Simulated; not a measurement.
A periodic structure is given below.

```xyz
21
Lattice="4.4982 0.0000 0.0000 -2.2491 5.0292 0.0000 0.0000 0.0000 25.0583" Properties=species:S:1:pos:R:3 pbc="T T T"
Ga    2.2491    2.0117    7.5000
N     3.3737    0.5029    8.0029
Ga    0.0000    4.0233    8.5058
N     1.1246    2.5146    9.0088
Ga    0.0000    1.0058    9.5117
N    -1.1246    4.5263   10.0146
Ga    2.2491    3.0175   10.5175
N     3.3737    1.5088   11.0204
Ga    2.2491    0.0000   11.5233
N     1.1246    3.5204   12.0263
Ga    0.0000    2.0117   12.5292
N     1.1246    0.5029   13.0321
Ga    2.2491    4.0233   13.5350
N    -1.1246    2.5146   14.0379
Ga    2.2491    1.0058   14.5408
N     1.1246    4.5263   15.0438
Ga    0.0000    3.0175   15.5467
N     1.1246    1.5088   16.0496
Ga    0.0000    0.0000   16.5525
N    -1.1246    3.5204   17.0554
Ga    2.2491    2.0117   17.5583
```

Before looking at a picture, describe the arrangement of atoms.

The stoichiometry is Ga11N10. One cell contains 11 Ga, 10 N, 21 atoms in all. With all contacts inside bonding distance counted, the coordination numbers are Ga 2 to 4 (mean 3.5) and N 3 to 4 (mean 3.8). The contacts within bonding distance build Ga11N10 layers parallel to (001).

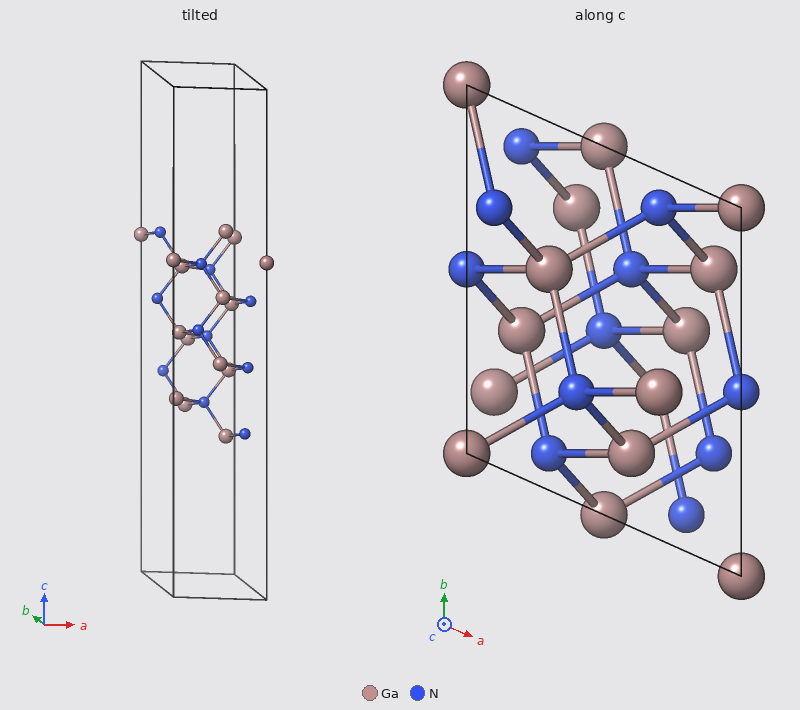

The structure above is drawn in ball-and-stick style and viewed slightly off an axis and along the c axis. One simulation cell is framed, with atoms on its boundary repeated. Colours: gallium pink, nitrogen blue.

The starting point was a structure based on an entry of the Materials Project, from which, or from its relaxed cell, a slab was cut. Earlier steps of the study, as a rule a relaxation of our own, may have changed the cell and positions, so they can lie some per cent off the listed ones. It was the input of a calculation with the program.

At this level of theory the run's own cell isn't at rest (forces up to 1.6 eV/Å), so its distances can differ from those at equilibrium, the more so the softer the solid.

Run time: the PBEsol single point behind this (21 atoms in its input) took 4 min on 2 threads of Intel Xeon at 2.5 GHz (Skylake/Cascade Lake), with a peak memory of 1.6 GiB. Launch command: `dft run input.yaml --threads 2 --pin off --max-ram 5120MiB --backend cpu --events-out ev --progress --plain --runs-dir out`. The host was shared with other jobs. The program was a development build.
